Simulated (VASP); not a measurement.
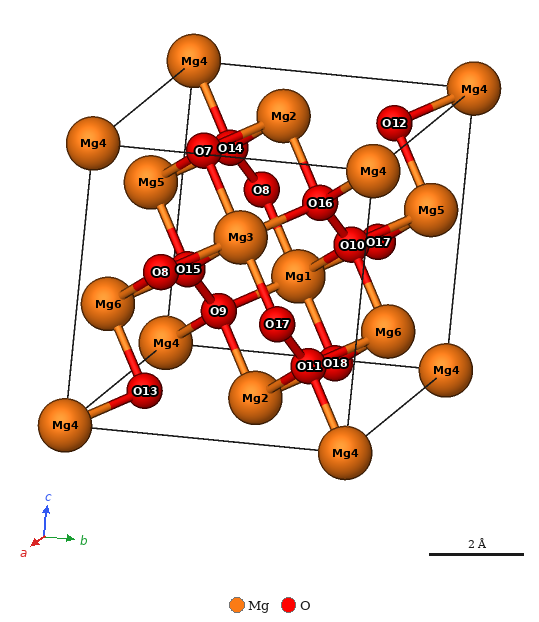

**Figure 1.** The starting structure (ball-and-stick view of the cell of the calculation, seen slightly off an axis; atoms are numbered from 1 in the order of the input). An atom can appear more than once, as a periodic image. Near neighbours in the periodic cell (some may lie outside the picture): Mg has 6 O at 2.13 Å; O has 3 Mg at 2.13 Å and 1 O at 1.51 Å.

## Molecular dynamics of MgO2 (part 1 of 7)

System: MgO2 (18 atoms in the cell).
Method: Kohn-Sham DFT of a periodic cell, PBEsol, VASP PAW PBE potentials, recommended, no spin polarisation (VASP 6.6.1).

The structure derives from a Materials Project entry. It belongs to a series of runs on one base structure; here: dynamics (NVT, Langevin thermostat) at 1200 K, volume × 1.04.

OSZICAR
```
N       E                     dE             d eps       ncg     rms          rms(c)
DAV:   1     0.468583748095E+03    0.46858E+03   -0.43668E+04   480   0.137E+03
DAV:   2    -0.742310818468E+02   -0.54281E+03   -0.52805E+03   591   0.290E+02
DAV:   3    -0.110053405216E+03   -0.35822E+02   -0.35502E+02   551   0.792E+01
DAV:   4    -0.110414484694E+03   -0.36108E+00   -0.36062E+00   544   0.856E+00
DAV:   5    -0.110419545606E+03   -0.50609E-02   -0.50594E-02   552   0.925E-01    0.195E+01
RMM:   6    -0.103578784835E+03    0.68408E+01   -0.15767E+01   456   0.146E+01    0.886E+00
RMM:   7    -0.103000212583E+03    0.57857E+00   -0.36426E+00   456   0.648E+00    0.393E+00
RMM:   8    -0.102931835107E+03    0.68377E-01   -0.51192E-01   456   0.353E+00    0.742E-01
RMM:   9    -0.102919800637E+03    0.12034E-01   -0.51088E-02   456   0.969E-01    0.228E-01
RMM:  10    -0.102922993436E+03   -0.31928E-02   -0.27517E-02   456   0.600E-01    0.229E-01
RMM:  11    -0.102923112986E+03   -0.11955E-03   -0.14744E-02   456   0.487E-01    0.180E-01
RMM:  12    -0.102922176015E+03    0.93697E-03   -0.21239E-03   456   0.180E-01    0.483E-02
RMM:  13    -0.102922222369E+03   -0.46354E-04   -0.12252E-03   456   0.128E-01    0.333E-02
RMM:  14    -0.102922194694E+03    0.27676E-04   -0.17760E-04   455   0.532E-02    0.322E-03
RMM:  15    -0.102922196083E+03   -0.13899E-05   -0.10823E-05   298   0.118E-02
      1 T=  1040. E= -.10050330E+03 F= -.10292220E+03 E0= -.10292219E+03  EK= 0.24189E+01 SP= 0.00E+00 SK= 0.00E+00
       N       E                     dE             d eps       ncg     rms          rms(c)
DAV:   1    -0.102819963532E+03    0.10223E+00   -0.42179E+01   456   0.313E+01    0.174E+00
RMM:   2    -0.102883117837E+03   -0.63154E-01   -0.80242E-01   456   0.418E+00    0.866E-01
RMM:   3    -0.102883739065E+03   -0.62123E-03   -0.50937E-02   456   0.113E+00    0.461E-01
RMM:   4    -0.102883022377E+03    0.71669E-03   -0.95867E-03   456   0.433E-01    0.117E-01
RMM:   5    -0.102883138399E+03   -0.11602E-03   -0.14148E-03   471   0.148E-01    0.462E-02
RMM:   6    -0.102883159037E+03   -0.20639E-04   -0.21544E-04   464   0.565E-02    0.162E-02
RMM:   7    -0.102883162731E+03   -0.36933E-05   -0.34586E-05   326   0.214E-02
      2 T=   954. E= -.10066381E+03 F= -.10288316E+03 E0= -.10288316E+03  EK= 0.22194E+01 SP= 0.00E+00 SK= 0.00E+00
       N       E                     dE             d eps       ncg     rms          rms(c)
DAV:   1    -0.102736892689E+03    0.14627E+00   -0.96726E+00   478   0.162E+01    0.878E-01
RMM:   2    -0.102769485924E+03   -0.32593E-01   -0.37155E-01   456   0.284E+00    0.434E-01
RMM:   3    -0.102769971025E+03   -0.48510E-03   -0.21696E-02   456   0.743E-01    0.267E-01
RMM:   4    -0.102769859867E+03    0.11116E-03   -0.34600E-03   456   0.262E-01    0.873E-02
RMM:   5    -0.102769888851E+03   -0.28984E-04   -0.65778E-04   468   0.103E-01    0.265E-02
RMM:   6    -0.102769898326E+03   -0.94746E-05   -0.11635E-04   441   0.395E-02    0.130E-02
RMM:   7    -0.102769899763E+03   -0.14376E-05   -0.19117E-05   306   0.173E-02
      3 T=   963. E= -.10052885E+03 F= -.10276990E+03 E0= -.10276989E+03  EK= 0.22410E+01 SP= 0.00E+00 SK= 0.00E+00
       N       E                     dE             d eps       ncg     rms          rms(c)
DAV:   1    -0.102540169064E+03    0.22973E+00   -0.74162E+00   458   0.147E+01    0.840E-01
RMM:   2    -0.102572533961E+03   -0.32365E-01   -0.36250E-01   456   0.281E+00    0.421E-01
RMM:   3    -0.102573013356E+03   -0.47940E-03   -0.20546E-02   456   0.727E-01    0.261E-01
RMM:   4    -0.102572911279E+03    0.10208E-03   -0.31669E-03   456   0.256E-01    0.888E-02
RMM:   5    -0.102572932689E+03   -0.21410E-04   -0.58839E-04   468   0.975E-02    0.303E-02
RMM:   6    -0.102572941779E+03   -0.90892E-05   -0.10120E-04   442   0.385E-02    0.127E-02
RMM:   7    -0.102572943358E+03   -0.15799E-05   -0.15131E-05   295   0.157E-02
      4 T=   913. E= -.10044981E+03 F= -.10257294E+03 E0= -.10257293E+03  EK= 0.21231E+01 SP= 0.00E+00 SK= 0.00E+00
       N       E                     dE             d eps       ncg     rms          rms(c)
DAV:   1    -0.102309295894E+03    0.26365E+00   -0.12203E+01   458   0.173E+01    0.945E-01
RMM:   2    -0.102337801649E+03   -0.28506E-01   -0.33588E-01   456   0.269E+00    0.484E-01
RMM:   3    -0.102338105181E+03   -0.30353E-03   -0.20021E-02   456   0.710E-01    0.290E-01
RMM:   4    -0.102337830111E+03    0.27507E-03   -0.35214E-03   456   0.261E-01    0.904E-02
RMM:   5    -0.102337859605E+03   -0.29494E-04   -0.63075E-04   474   0.975E-02    0.289E-02
RMM:   6    -0.102337865407E+03   -0.58016E-05   -0.80902E-05   417   0.361E-02
      5 T=   889. E= -.10026948E+03 F= -.10233787E+03 E0= -.10233783E+03  EK= 0.20684E+01 SP= 0.00E+00 SK= 0.00E+00
       N       E                     dE             d eps       ncg     rms          rms(c)
DAV:   1    -0.102049915849E+03    0.28794E+00   -0.13254E+01   456   0.180E+01    0.101E+00
RMM:   2    -0.102082896874E+03   -0.32981E-01   -0.38698E-01   456   0.287E+00    0.531E-01
RMM:   3    -0.102083345785E+03   -0.44891E-03   -0.22845E-02   456   0.756E-01    0.316E-01
RMM:   4    -0.102083101620E+03    0.24416E-03   -0.37333E-03   456   0.275E-01    0.108E-01
RMM:   5    -0.102083114968E+03   -0.13348E-04   -0.63248E-04   467   0.103E-01    0.328E-02
RMM:   6    -0.102083125764E+03   -0.10796E-04   -0.12449E-04   450   0.415E-02    0.139E-02
RMM:   7    -0.102083126809E+03   -0.10445E-05   -0.16042E-05   300   0.158E-02
      6 T=   914. E= -.99957644E+02 F= -.10208313E+03 E0= -.10208310E+03  EK= 0.21255E+01 SP= 0.00E+00 SK= 0.00E+00
       N       E                     dE             d eps       ncg     rms          rms(c)
DAV:   1    -0.101779591897E+03    0.30353E+00   -0.10457E+01   460   0.165E+01    0.914E-01
RMM:   2    -0.101812281306E+03   -0.32689E-01   -0.37407E-01   456   0.282E+00    0.427E-01
RMM:   3    -0.101813082406E+03   -0.80110E-03   -0.22129E-02   456   0.754E-01    0.253E-01
RMM:   4    -0.101812954006E+03    0.12840E-03   -0.32650E-03   457   0.258E-01    0.861E-02
RMM:   5    -0.101812978091E+03   -0.24084E-04   -0.54277E-04   465   0.997E-02    0.232E-02
RMM:   6    -0.101812989198E+03   -0.11108E-04   -0.11048E-04   437   0.392E-02    0.119E-02
RMM:   7    -0.101812990963E+03   -0.17650E-05   -0.15276E-05   302   0.154E-02
      7 T=   800. E= -.99951537E+02 F= -.10181299E+03 E0= -.10181296E+03  EK= 0.18615E+01 SP= 0.00E+00 SK= 0.00E+00
       N       E                     dE             d eps       ncg     rms          rms(c)
DAV:   1    -0.101547619081E+03    0.26537E+00   -0.88668E+00   458   0.154E+01    0.877E-01
RMM:   2    -0.101576285545E+03   -0.28666E-01   -0.33168E-01   456   0.266E+00    0.431E-01
RMM:   3    -0.101576842248E+03   -0.55670E-03   -0.19323E-02   456   0.711E-01    0.262E-01
RMM:   4    -0.101576774362E+03    0.67886E-04   -0.30296E-03   458   0.245E-01    0.952E-02
RMM:   5    -0.101576794433E+03   -0.20071E-04   -0.49145E-04   465   0.948E-02    0.262E-02
RMM:   6    -0.101576804128E+03   -0.96946E-05   -0.10000E-04   434   0.374E-02    0.118E-02
RMM:   7    -0.101576804964E+03   -0.83632E-06   -0.14329E-05   299   0.147E-02
      8 T=   754. E= -.99822049E+02 F= -.10157680E+03 E0= -.10157678E+03  EK= 0.17548E+01 SP= 0.00E+00 SK= 0.00E+00
       N       E                     dE             d eps       ncg     rms          rms(c)
DAV:   1    -0.101400234405E+03    0.17657E+00   -0.10148E+01   458   0.165E+01    0.940E-01
RMM:   2    -0.101432623742E+03   -0.32389E-01   -0.37285E-01   456   0.280E+00    0.490E-01
RMM:   3    -0.101432820805E+03   -0.19706E-03   -0.21121E-02   456   0.737E-01    0.298E-01
RMM:   4    -0.101432580254E+03    0.24055E-03   -0.35338E-03   456   0.269E-01    0.909E-02
RMM:   5    -0.101432591245E+03   -0.10991E-04   -0.49328E-04   465   0.959E-02    0.305E-02
RMM:   6    -0.101432598209E+03   -0.69639E-05   -0.10466E-04   444   0.379E-02    0.140E-02
RMM:   7    -0.101432598724E+03   -0.51461E-06   -0.14859E-05   299   0.151E-02
      9 T=   817. E= -.99531065E+02 F= -.10143260E+03 E0= -.10143259E+03  EK= 0.19015E+01 SP= 0.00E+00 SK= 0.00E+00
       N       E                     dE             d eps       ncg     rms          rms(c)
DAV:   1    -0.101232714995E+03    0.19988E+00   -0.80184E+00   472   0.149E+01    0.797E-01
RMM:   2    -0.101263117129E+03   -0.30402E-01   -0.34035E-01   456   0.269E+00    0.400E-01
RMM:   3    -0.101263531360E+03   -0.41423E-03   -0.19596E-02   456   0.715E-01    0.247E-01
RMM:   4    -0.101263360442E+03    0.17092E-03   -0.32828E-03   456   0.258E-01    0.690E-02
RMM:   5    -0.101263385180E+03   -0.24738E-04   -0.55586E-04   475   0.939E-02    0.245E-02
RMM:   6    -0.101263390573E+03   -0.53932E-05   -0.85158E-05   432   0.352E-02
     10 T=   721. E= -.99586940E+02 F= -.10126339E+03 E0= -.10126338E+03  EK= 0.16765E+01 SP= 0.00E+00 SK= 0.00E+00
       N       E                     dE             d eps       ncg     rms          rms(c)
DAV:   1    -0.101099643687E+03    0.16374E+00   -0.75378E+00   458   0.143E+01    0.756E-01
RMM:   2    -0.101124188196E+03   -0.24545E-01   -0.28164E-01   456   0.246E+00    0.368E-01
RMM:   3    -0.101124638399E+03   -0.45020E-03   -0.16534E-02   456   0.658E-01    0.233E-01
RMM:   4    -0.101124406599E+03    0.23180E-03   -0.26740E-03   457   0.231E-01    0.610E-02
RMM:   5    -0.101124437618E+03   -0.31018E-04   -0.49406E-04   475   0.871E-02    0.178E-02
RMM:   6    -0.101124442199E+03   -0.45815E-05   -0.64317E-05   376   0.307E-02
     11 T=   610. E= -.99704625E+02 F= -.10112444E+03 E0= -.10112443E+03  EK= 0.14198E+01 SP= 0.00E+00 SK= 0.00E+00
       N       E                     dE             d eps       ncg     rms          rms(c)
DAV:   1    -0.100887818408E+03    0.23662E+00   -0.67901E+00   456   0.135E+01    0.718E-01
RMM:   2    -0.100910953069E+03   -0.23135E-01   -0.25745E-01   456   0.234E+00    0.363E-01
RMM:   3    -0.100911374680E+03   -0.42161E-03   -0.15430E-02   456   0.625E-01    0.222E-01
RMM:   4    -0.100911224958E+03    0.14972E-03   -0.25114E-03   456   0.224E-01    0.624E-02
RMM:   5    -0.100911252113E+03   -0.27155E-04   -0.48302E-04   478   0.834E-02    0.199E-02
RMM:   6    -0.100911256524E+03   -0.44109E-05   -0.58844E-05   384   0.305E-02
     12 T=   729. E= -.99215470E+02 F= -.10091126E+03 E0= -.10091125E+03  EK= 0.16958E+01 SP= 0.00E+00 SK= 0.00E+00
       N       E                     dE             d eps       ncg     rms          rms(c)
DAV:   1    -0.100673476905E+03    0.23778E+00   -0.79019E+00   456   0.146E+01    0.868E-01
RMM:   2    -0.100701244865E+03   -0.27768E-01   -0.32076E-01   456   0.264E+00    0.425E-01
RMM:   3    -0.100701694143E+03   -0.44928E-03   -0.19258E-02   456   0.703E-01    0.241E-01
RMM:   4    -0.100701623768E+03    0.70374E-04   -0.31526E-03   456   0.254E-01    0.715E-02
RMM:   5    -0.100701656084E+03   -0.32315E-04   -0.52130E-04   472   0.920E-02    0.257E-02
RMM:   6    -0.100701665012E+03   -0.89282E-05   -0.92235E-05   435   0.360E-02
     13 T=   903. E= -.98600228E+02 F= -.10070167E+03 E0= -.10070166E+03  EK= 0.21014E+01 SP= 0.00E+00 SK= 0.00E+00
       N       E                     dE             d eps       ncg     rms          rms(c)
DAV:   1    -0.100429441953E+03    0.27221E+00   -0.89453E+00   456   0.151E+01    0.822E-01
RMM:   2    -0.100457642821E+03   -0.28201E-01   -0.32126E-01   456   0.261E+00    0.394E-01
RMM:   3    -0.100458280732E+03   -0.63791E-03   -0.19013E-02   456   0.689E-01    0.244E-01
RMM:   4    -0.100458116464E+03    0.16427E-03   -0.32333E-03   456   0.252E-01    0.678E-02
RMM:   5    -0.100458151416E+03   -0.34952E-04   -0.59415E-04   477   0.923E-02    0.235E-02
RMM:   6    -0.100458156694E+03   -0.52787E-05   -0.74293E-05   412   0.340E-02
     14 T=   981. E= -.98176124E+02 F= -.10045816E+03 E0= -.10045815E+03  EK= 0.22820E+01 SP= 0.00E+00 SK= 0.00E+00
       N       E                     dE             d eps       ncg     rms          rms(c)
DAV:   1    -0.100321920563E+03    0.13623E+00   -0.11708E+01   458   0.170E+01    0.961E-01
RMM:   2    -0.100353313600E+03   -0.31393E-01   -0.38013E-01   456   0.283E+00    0.462E-01
RMM:   3    -0.100354257790E+03   -0.94419E-03   -0.24417E-02   456   0.768E-01    0.257E-01
RMM:   4    -0.100354190325E+03    0.67464E-04   -0.33092E-03   456   0.260E-01    0.866E-02
RMM:   5    -0.100354229074E+03   -0.38749E-04   -0.62885E-04   466   0.103E-01    0.195E-02
RMM:   6    -0.100354239568E+03   -0.10494E-04   -0.11809E-04   434   0.389E-02    0.111E-02
RMM:   7    -0.100354241261E+03   -0.16929E-05   -0.16246E-05   301   0.156E-02
     15 T=   989. E= -.98052894E+02 F= -.10035424E+03 E0= -.10035424E+03  EK= 0.23013E+01 SP= 0.00E+00 SK= 0.00E+00
       N       E                     dE             d eps       ncg     rms          rms(c)
DAV:   1    -0.100182028466E+03    0.17221E+00   -0.13570E+01   456   0.189E+01    0.104E+00
RMM:   2    -0.100226647029E+03   -0.44619E-01   -0.51311E-01   456   0.329E+00    0.480E-01
RMM:   3    -0.100228109593E+03   -0.14626E-02   -0.31817E-02   456   0.884E-01    0.293E-01
RMM:   4    -0.100227920301E+03    0.18929E-03   -0.49699E-03   457   0.306E-01    0.762E-02
RMM:   5    -0.100228001739E+03   -0.81437E-04   -0.93909E-04   481   0.115E-01    0.267E-02
RMM:   6    -0.100228010716E+03   -0.89778E-05   -0.99454E-05   436   0.407E-02
     16 T=  1006. E= -.97887305E+02 F= -.10022801E+03 E0= -.10022801E+03  EK= 0.23407E+01 SP= 0.00E+00 SK= 0.00E+00
       N       E                     dE             d eps       ncg     rms          rms(c)
DAV:   1    -0.100053277638E+03    0.17472E+00   -0.76495E+00   458   0.149E+01    0.843E-01
RMM:   2    -0.100089674069E+03   -0.36396E-01   -0.40270E-01   456   0.288E+00    0.394E-01
RMM:   3    -0.100090828115E+03   -0.11540E-02   -0.24647E-02   456   0.778E-01    0.242E-01
RMM:   4    -0.100090751843E+03    0.76271E-04   -0.35638E-03   456   0.268E-01    0.663E-02
RMM:   5    -0.100090802447E+03   -0.50604E-04   -0.66335E-04   481   0.999E-02    0.222E-02
RMM:   6    -0.100090809752E+03   -0.73045E-05   -0.82494E-05   415   0.363E-02
     17 T=   947. E= -.97887358E+02 F= -.10009081E+03 E0= -.10009081E+03  EK= 0.22035E+01 SP= 0.00E+00 SK= 0.00E+00
       N       E                     dE             d eps       ncg     rms          rms(c)
DAV:   1    -0.999031239011E+02    0.18768E+00   -0.11986E+01   456   0.182E+01    0.106E+00
RMM:   2    -0.999491524513E+02   -0.46029E-01   -0.52508E-01   456   0.327E+00    0.544E-01
RMM:   3    -0.999501876153E+02   -0.10352E-02   -0.31627E-02   456   0.883E-01    0.332E-01
RMM:   4    -0.999498207927E+02    0.36682E-03   -0.47777E-03   456   0.323E-01    0.860E-02
RMM:   5    -0.999498681710E+02   -0.47378E-04   -0.72432E-04   468   0.117E-01    0.312E-02
RMM:   6    -0.999498815528E+02   -0.13382E-04   -0.13976E-04   453   0.444E-02    0.165E-02
RMM:   7    -0.999498841526E+02   -0.25998E-05   -0.18620E-05   312   0.185E-02
     18 T=   978. E= -.97674381E+02 F= -.99949884E+02 E0= -.99949871E+02  EK= 0.22755E+01 SP= 0.00E+00 SK= 0.00E+00
       N       E                     dE             d eps       ncg     rms          rms(c)
DAV:   1    -0.998934314862E+02    0.56450E-01   -0.11202E+01   458   0.172E+01    0.107E+00
RMM:   2    -0.999290734507E+02   -0.35642E-01   -0.43109E-01   456   0.299E+00    0.543E-01
RMM:   3    -0.999296970795E+02   -0.62363E-03   -0.25912E-02   456   0.803E-01    0.318E-01
RMM:   4    -0.999295214463E+02    0.17563E-03   -0.38163E-03   456   0.291E-01    0.108E-01
RMM:   5    -0.999295374463E+02   -0.16000E-04   -0.60075E-04   462   0.108E-01    0.340E-02
RMM:   6    -0.999295516893E+02   -0.14243E-04   -0.12814E-04   454   0.430E-02    0.160E-02
RMM:   7    -0.999295536808E+02   -0.19915E-05   -0.20855E-05   304   0.193E-02
     19 T=   997. E= -.97610490E+02 F= -.99929554E+02 E0= -.99929524E+02  EK= 0.23191E+01 SP= 0.00E+00 SK= 0.00E+00
       N       E                     dE             d eps       ncg     rms          rms(c)
DAV:   1    -0.998282084357E+02    0.10134E+00   -0.12320E+01   488   0.181E+01    0.101E+00
RMM:   2    -0.998747422649E+02   -0.46534E-01   -0.51752E-01   456   0.322E+00    0.459E-01
RMM:   3    -0.998760951773E+02   -0.13529E-02   -0.30137E-02   456   0.860E-01    0.270E-01
RMM:   4    -0.998760698243E+02    0.25353E-04   -0.41235E-03   456   0.288E-01    0.941E-02
RMM:   5    -0.998761055896E+02   -0.35765E-04   -0.73180E-04   466   0.113E-01    0.276E-02
RMM:   6    -0.998761209038E+02   -0.15314E-04   -0.14430E-04   449   0.437E-02    0.137E-02
RMM:   7    -0.998761234234E+02   -0.25196E-05   -0.19919E-05   305   0.180E-02
     20 T=   976. E= -.97604125E+02 F= -.99876123E+02 E0= -.99876067E+02  EK= 0.22720E+01 SP= 0.00E+00 SK= 0.00E+00
       N       E                     dE             d eps       ncg     rms          rms(c)
DAV:   1    -0.998673370379E+02    0.87839E-02   -0.14661E+01   456   0.195E+01    0.109E+00
RMM:   2    -0.999109194054E+02   -0.43582E-01   -0.49094E-01   456   0.325E+00    0.548E-01
RMM:   3    -0.999119201933E+02   -0.10008E-02   -0.29702E-02   456   0.868E-01    0.312E-01
RMM:   4    -0.999118271442E+02    0.93049E-04   -0.46350E-03   459   0.303E-01    0.103E-01
RMM:   5    -0.999118537698E+02   -0.26626E-04   -0.75599E-04   468   0.115E-01    0.300E-02
RMM:   6    -0.999118663916E+02   -0.12622E-04   -0.14299E-04   446   0.445E-02    0.142E-02
RMM:   7    -0.999118681517E+02   -0.17602E-05   -0.21919E-05   312   0.182E-02
     21 T=  1031. E= -.97512714E+02 F= -.99911868E+02 E0= -.99911793E+02  EK= 0.23992E+01 SP= 0.00E+00 SK= 0.00E+00
       N       E                     dE             d eps       ncg     rms          rms(c)
DAV:   1    -0.999063700774E+02    0.54963E-02   -0.97245E+00   474   0.166E+01    0.896E-01
RMM:   2    -0.999450706928E+02   -0.38701E-01   -0.42695E-01   456   0.300E+00    0.423E-01
RMM:   3    -0.999457093000E+02   -0.63861E-03   -0.23840E-02   456   0.797E-01    0.261E-01
RMM:   4    -0.999455038808E+02    0.20542E-03   -0.35830E-03   456   0.275E-01    0.855E-02
RMM:   5    -0.999455221086E+02   -0.18228E-04   -0.60825E-04   468   0.105E-01    0.253E-02
RMM:   6    -0.999455301242E+02   -0.80155E-05   -0.10956E-04   447   0.406E-02    0.124E-02
RMM:   7    -0.999455312606E+02   -0.11364E-05   -0.15925E-05   305   0.163E-02
     22 T=  1129. E= -.97319088E+02 F= -.99945531E+02 E0= -.99945415E+02  EK= 0.26264E+01 SP= 0.00E+00 SK= 0.00E+00
       N       E                     dE             d eps       ncg     rms          rms(c)
```

Run time: the PBEsol dynamics run behind this (18 atoms in its input) took 23 min of wall time on one MPI rank of Intel Xeon 6975P-C (Granite Rapids). The command was `mpirun -np 1 vasp_std > vasp.out`. The host was shared with other jobs.
